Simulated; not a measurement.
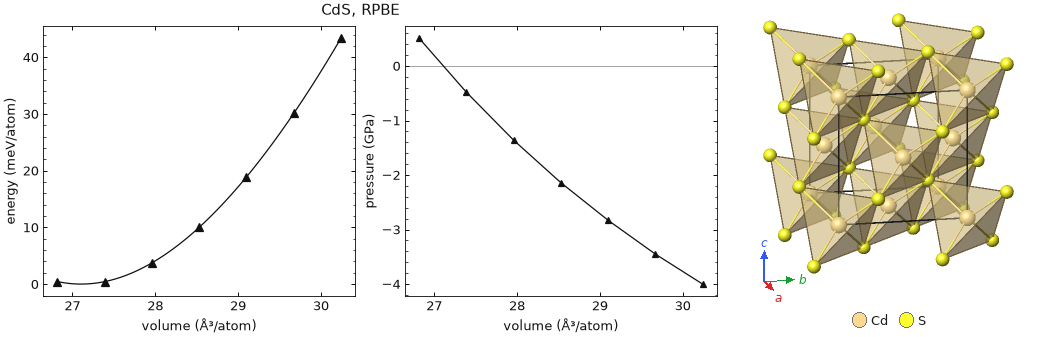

The picture above shows the energy and pressure against volume for CdS, space group F-43m (No. 216). The conventional cell is drawn beside the plot.

The given structure:
```xyz
2
Lattice="0.0000 3.0556 3.0556 3.0556 0.0000 3.0556 3.0556 3.0556 0.0000" Properties=species:S:1:pos:R:3 pbc="T T T"
Cd    0.0000    0.0000    0.0000
S     4.5834    4.5834    4.5834
```

How it was computed, with an electronic-structure code: plane-wave DFT, no spin polarisation; energies at scaled volumes of the given cell, shape and fractions fixed, counted from the fit's minimum, third-order Birch-Murnaghan fit. Level: RPBE.

k mesh 8×8×8; occupations Fermi–Dirac; smearing width 0.15 eV; potentials built-in PAW; wave cutoff 420 eV; density cutoff 1680 eV.

> How stiff is the solid, and where is its volume at rest?

A third-order Birch–Murnaghan fit gives V0 = 27.10 Å³/atom, B0 = 47 GPa and B′ = 4.7.

> How does the pressure vary with volume?

It falls from 0.51 GPa at volume 26.82 Å³/atom to −4.00 GPa at 30.24 Å³/atom, and changes sign near 27.11 Å³/atom.

Limits of the calculation: the functional was run on potentials made for another functional.

The computed values:

| volume (Å³/atom) | energy (meV/atom) | pressure (GPa) |
| --- | --- | --- |
| 26.82 | 0.45 | 0.51 |
| 27.39 | 0.43 | −0.48 |
| 27.96 | 3.73 | −1.36 |
| 28.53 | 10.00 | −2.14 |
| 29.10 | 18.88 | −2.83 |
| 29.67 | 30.09 | −3.45 |
| 30.24 | 43.36 | −4.00 |

Time and hardware: the RPBE equation of state behind this (2 atoms in its input) took 21 s on one thread of Arm Neoverse V1. The host was shared, so the time is rough. The program was a development build.
